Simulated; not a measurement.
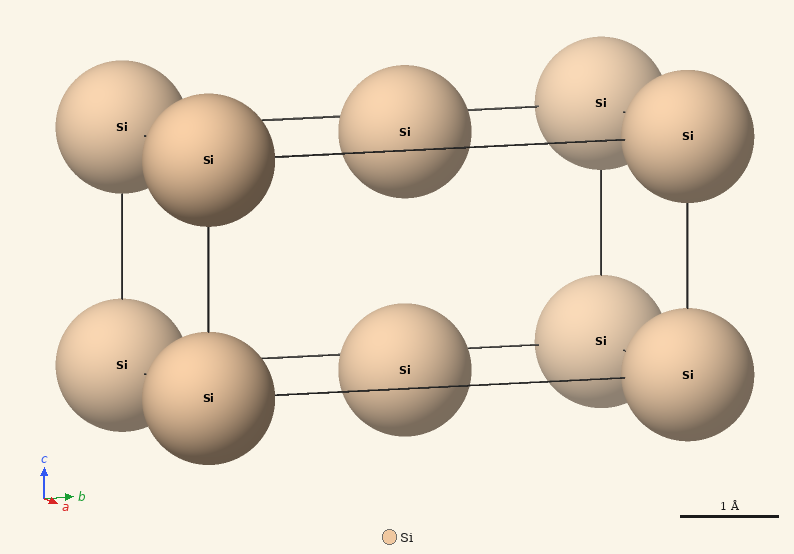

The crystal in a spheres-only representation, seen slightly off an axis. One conventional unit cell is framed, with atoms on its boundary repeated.

The cell is given by a = 2.621 Å, b = 5.220 Å, c = 2.466 Å, α = 90.00°, β = 90.00°, γ = 90.00°.

What is the cell content?

Answer. 2 (silicon), counting shared atoms by their share.

Lattice type?

Answer. Base-centred orthorhombic.

Give the space group.

Answer. Cmmm (No. 65), with Si on 2a.

The structure comes from a structure listed in the Materials Project. The cell was then strained or its atoms displaced on purpose. It went into a calculation with the program.

At this level of theory the cell isn't at rest (stretched, at -10 GPa), so its distances can differ from those at equilibrium, the more so the softer the solid.

The LDA single point behind this took 38 s of wall time on one thread of AMD EPYC (Zen 3), with a peak memory of 0.52 GiB. The host was shared, and the program was a development build.
